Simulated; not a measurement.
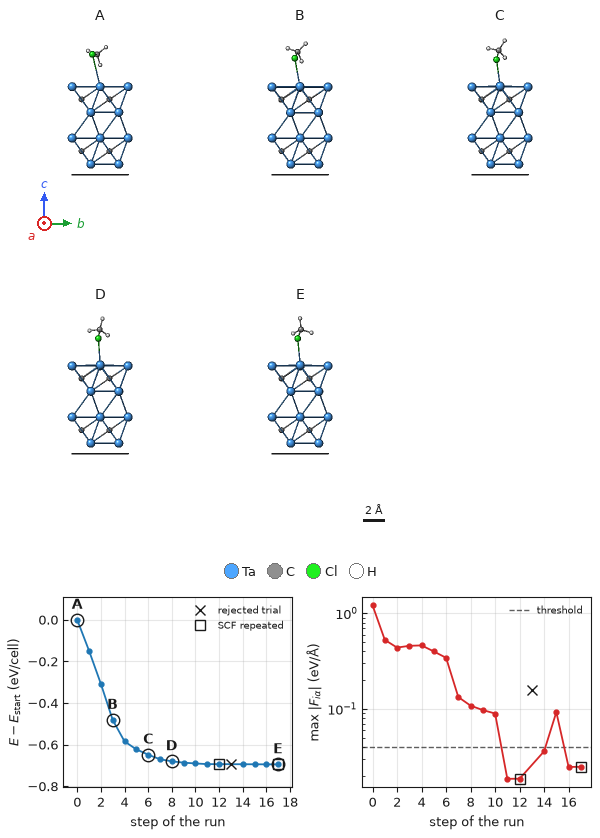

Frames of a constrained relaxation of a slab of composition Ta16H3C9Cl (cut from the P-3m1 phase), marked on the history of the run. Style: ball-and-stick. Shown: the cell of the calculation, outlined in the plane, without the vacuum (origin shifted), along the a axis.

Case: 1 CH3Cl a cell, flat, over a bridge Ta-Ta site. The slab is the (0 0 1) face of Ta2C with CH3Cl on it. 12 atoms are held fixed.

Method: DFT PBE+D3(BJ), scalar-relativistic, plane waves, PAW. Settings: plane-wave cutoff 420 eV; k-point mesh 4 × 4 × 1; occupations gaussian; smearing width 0.1 eV; no spin polarisation; dipole correction; atoms relaxed in a fixed cell; force threshold 0.04 eV/Å; at most 100 steps.

Q: What happens along the run?

A: Over 14 accepted moves (17 points after the start) the energy falls by 0.694 eV per cell of the calculation. The largest force component goes from 1.2 to 0.025 eV/Å. The line search rejected the trial step at point 13 of the run, counted from 0. 2 steps only repeated the SCF at the same geometry. The forces were under the threshold at step 11, but the run went on from there. The largest move is that of an H atom, 1.54 Å at 45° to the normal (+c side). By element the largest moves are H 1.54 Å, Cl 0.75 Å, C 0.53 Å, Ta 0.07 Å. The cell stays as it was. Some distances before and after: Cl–Ta 3.228 → 2.564 Å, C–Cl 1.778 → 1.834 Å, Ta–Ta 3.038 → 3.089 Å, C–Ta 2.160 → 2.193 Å. Bond angles that change, for instance: Ta–Cl–C 78.4° → 111.5°, Cl–C–H 109.5° → 105.9°, H–C–H 109.5° → 113.0°. Cost: 7.2 min on 4 threads of Intel(R) Xeon(R) 6975P-C (Granite Rapids), with other jobs on the host, peak memory 3.3 GiB. From step 0 to 3: an H atom moves most (0.54 Å), energy −0.481 eV per cell of the calculation. From step 3 to 6: an H atom moves most (0.47 Å), energy −0.167 eV per cell of the calculation. From step 6 to 8: an H atom moves most (0.33 Å), energy −31.9 meV per cell of the calculation. From step 8 to 17: H atoms move most (0.50 Å), energy −14.7 meV per cell of the calculation.

| step | E − E(0), meV/atom | largest force component, eV/Å | note |
| --- | --- | --- | --- |
| 0 | 0.00 | 1.2090 |  |
| 1 | -5.12 | 0.5273 |  |
| 2 | -10.60 | 0.4382 |  |
| 3 | -16.58 | 0.4574 |  |
| 4 | -20.13 | 0.4620 |  |
| 5 | -21.45 | 0.3993 |  |
| 6 | -22.33 | 0.3429 |  |
| 7 | -23.10 | 0.1332 |  |
| 8 | -23.43 | 0.1084 |  |
| 9 | -23.66 | 0.0974 |  |
| 10 | -23.79 | 0.0897 |  |
| 11 | -23.90 | 0.0186 |  |
| 12 | -23.90 | 0.0187 | same geometry, SCF repeated |
| 13 | -23.89 | 0.1574 | rejected |
| 14 | -23.92 | 0.0361 |  |
| 15 | -23.92 | 0.0927 |  |
| 16 | -23.94 | 0.0248 |  |
| 17 | -23.94 | 0.0249 | same geometry, SCF repeated |

Limits of the set-up: the periodic images lie only 6.2 Å apart, so the values are limited by the cell's size.
